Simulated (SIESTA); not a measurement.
**Energy of SiO2 along an even scaling of the cell**

System: SiO2 (P6₄22, 9 atoms in the cell).
Method: Kohn-Sham DFT of a periodic cell, LDA, PseudoDojo 0.4 standard, converted to PSML, no spin polarisation (SIESTA 5.4.2).

The 7 runs differ only in the geometry, by an even scaling of the cell at fixed fractional positions. The structure derives from a Materials Project entry.

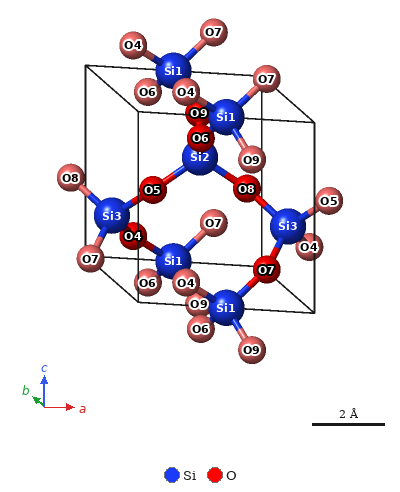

Figure 1. The structure of run 4 (ball-and-stick view of the cell of the calculation, seen slightly off an axis; neighbours outside the cell are drawn fainter; atoms are numbered from 1 in the order of the input). An atom can appear more than once, as a periodic image.

**Input of run 4**
```
SystemName                      SiO2
SystemLabel                     SiO2
NumberOfSpecies                 2
NumberOfAtoms                   9
%block ChemicalSpeciesLabel
  1  14 Si
  2   8 O
%endblock ChemicalSpeciesLabel

LatticeConstant                 1.0 Ang
%block LatticeVectors
     5.0605222284     0.0000000000     0.0000000000
    -2.5302611142     4.3825408062     0.0000000000
     0.0000000000     0.0000000000     5.5413533100
%endblock LatticeVectors
AtomicCoordinatesFormat         Fractional
%block AtomicCoordinatesAndAtomicSpecies
     0.5000000000     0.0000000000     0.0000000000  1  Si
     0.5000000000     0.5000000000     0.6666666667  1  Si
     0.0000000000     0.5000000000     0.3333333333  1  Si
     0.2086053700     0.7913946300     0.1666666667  2  O
     0.2086053700     0.4172107400     0.5000000000  2  O
     0.4172107400     0.2086053700     0.8333333333  2  O
     0.7913946300     0.2086053700     0.1666666667  2  O
     0.7913946300     0.5827892600     0.5000000000  2  O
     0.5827892600     0.7913946300     0.8333333333  2  O
%endblock AtomicCoordinatesAndAtomicSpecies

%block kgrid.MonkhorstPack
    4   0   0  0.0
    0   4   0  0.0
    0   0   4  0.0
%endblock kgrid.MonkhorstPack
XC.Functional                   LDA
XC.Authors                      PW92
PAO.BasisSize                   DZP
PAO.EnergyShift                 0.003 Ry
Mesh.Cutoff                     800 Ry
OccupationFunction              FD
ElectronicTemperature           0.05 eV
MaxSCFIterations                120
SCF.MustConverge                false
SCF.Mixer.Method                Pulay
SCF.Mixer.Weight                0.25
SCF.Mixer.History               8
SCF.DM.Tolerance                5.0e-05
SCF.H.Tolerance                 1.0e-03 eV
WriteForces                     true
Charge.Mulliken                 end
```

Command:
```bash
siesta < SiO2.fdf > SiO2.out 2>&1
```

Run 2 differs from it as follows:
```diff
-     5.0605222284     0.0000000000     0.0000000000
-    -2.5302611142     4.3825408062     0.0000000000
-     0.0000000000     0.0000000000     5.5413533100
+     4.9921284088     0.0000000000     0.0000000000
+    -2.4960642044     4.3233100210     0.0000000000
+     0.0000000000     0.0000000000     5.4664609765
```

**Results, with one run withheld**

```tsv
run	volume per atom (Å³)	free energy per atom, from the lowest run given (meV)	pressure (GPa)	gap on the mesh (eV)
1	12.836	27.79	11.87	6.02
2	13.109	?	?	?
3	13.382	2.45	3.31	5.82
4	13.655	0.00	−0.37	5.70
5	13.928	3.52	−3.68	5.57
6	14.201	12.41	−6.69	5.43
7	14.474	26.19	−9.41	5.28
```

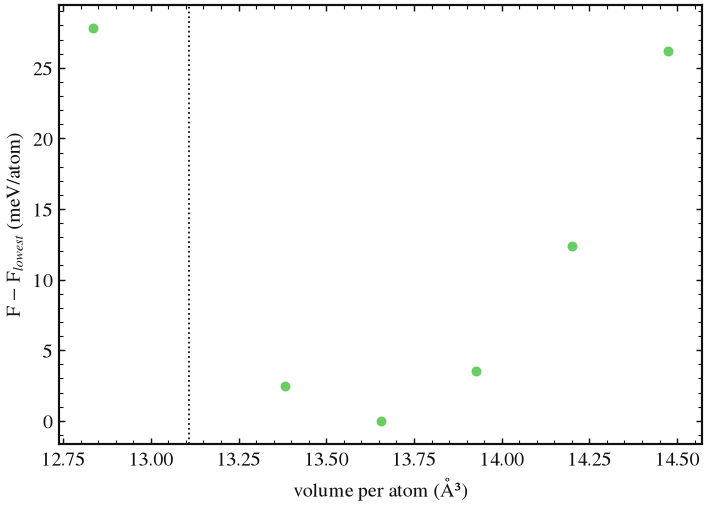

Figure 2. Free energy per atom of the runs given; the dotted line marks run 2.

Estimate the energy of run 2 from the others.

A cubic polynomial in V^(−2/3) (the Birch–Murnaghan form), fitted to the 6 runs given, misses them by at most 0.01 meV per atom. With x = V^(−2/3) − 0.17442 Å⁻², it reads F = 0.38361 − 951.86 x + 5.4849e+05 x² + 4417.4 x³ (meV per atom). At run 2 it gives 11.48 meV per atom, and the run itself gives 11.48. The slope of the fit gives a pressure −dF/dV of 7.36 GPa there, and the run prints 7.36 GPa. The fit has its minimum at 13.626 Å³ per atom, where V d²F/dV² gives 176 GPa. Cell shape and fractional positions are held, so this is the stiffness under even scaling; the relaxed bulk modulus wasn't computed. The gap on the mesh goes, without turning, from 6.02 eV in run 1 to 5.28 eV in run 7; run 2 has 5.92 eV. These are gaps of this functional on this mesh, which can miss the band edges; they aren't the measured gap.

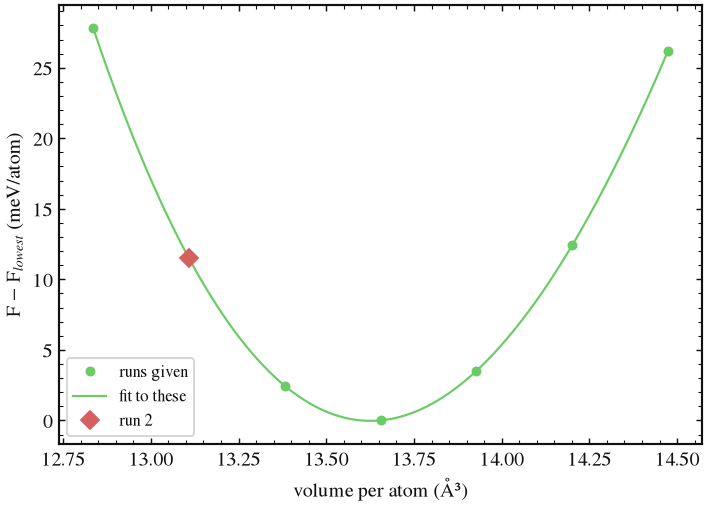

Figure 3. The fit and the withheld run.

**Some lines of the output (run 2)**
```
[...]
outcell: Cell volume (Ang**3)        :    117.9800
stepf: Fermi-Dirac step function
siesta: Etot    =     -3041.586154
siesta: FreeEng =     -3041.586154
        iscf     Eharris(eV)        E_KS(eV)     FreeEng(eV)     dDmax    Ef(eV) dHmax(eV)
siesta: E_KS(eV) =            -3052.1957
siesta: E_KS - E_eggbox =     -3052.1957
siesta: Etot    =     -3052.195714
siesta: FreeEng =     -3052.195714
siesta:         Fermi =      -5.579957
siesta: Cell volume =        117.979997 Ang**3
    Orbital volume contribution        =           5.081554 eV
```

Notes: Points of doubt noted for this run: mulliken charges of long orbitals. With a small basis of atomic orbitals these values can differ much from converged plane-wave results.

Time and hardware: 7 timed runs behind this (LDA single point; inputs of 9 atoms) needed 71 to 83 s of wall time each (median 76 s), on one thread of Arm Neoverse V2. Launch command of the longest: `siesta SiO2.fdf > SiO2.out 2>&1`. The hosts were shared with other jobs, which can slow a run.
